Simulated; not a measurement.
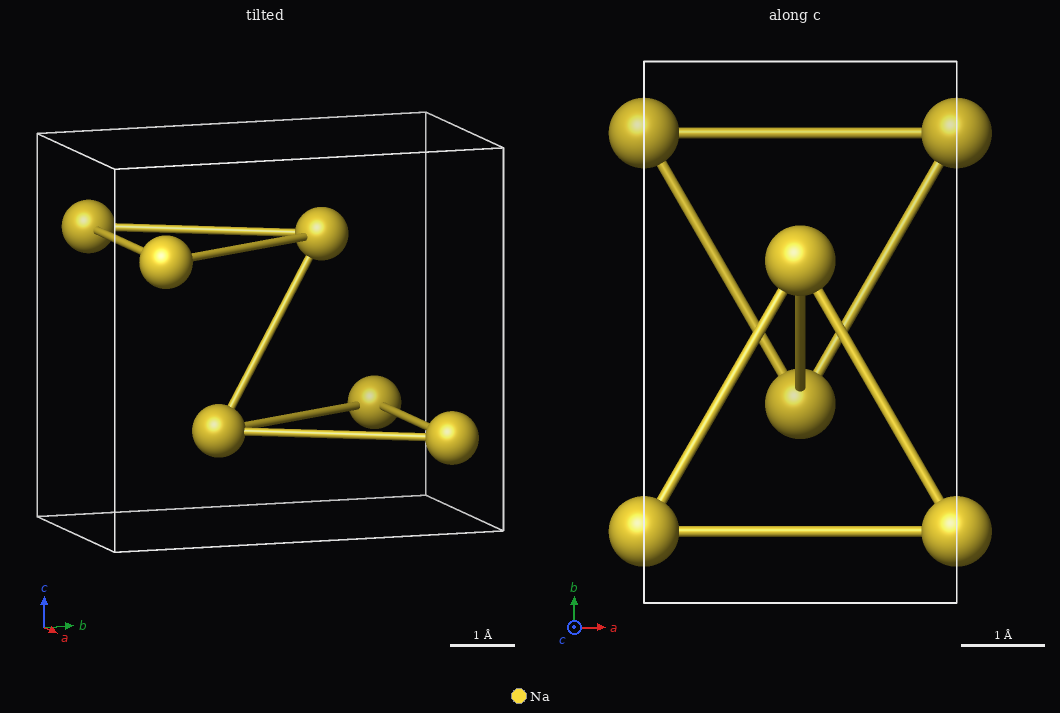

An orthographic ball-and-stick view of the structure, slightly off an axis and along the c axis. Thin lines show the conventional unit cell, with boundary atoms drawn in all their periodic places.

Lattice: a = 3.767 Å, b = 6.525 Å, c = 6.154 Å, α = 90.00°, β = 90.00°, γ = 90.00°.

Bond cut-offs: Na–Na up to 3.95 Å (cut-off distances).

Question: How many atoms count towards one cell?

Answer: 4 (sodium), counting shared atoms by their share.

Question: What kind of lattice is this?

Answer: Base-centred orthorhombic.

Question: Which space group does it belong to?

Answer: Cmcm (No. 63), with Na on 4c.

Question: Is the bonded network molecular, chain-like, layered or three-dimensional?

Answer: The bonds build a three-dimensional framework.

The initial geometry was a measured structure from the Crystallography Open Database. The cell was then strained or its atoms displaced on purpose. It went into a calculation with the program.

The PBEsol single point behind this (2 atoms in its input) took 14 s of wall time on one thread of Arm Neoverse V1, with a peak memory of 0.42 GiB. The host was shared, and the program was a development build.
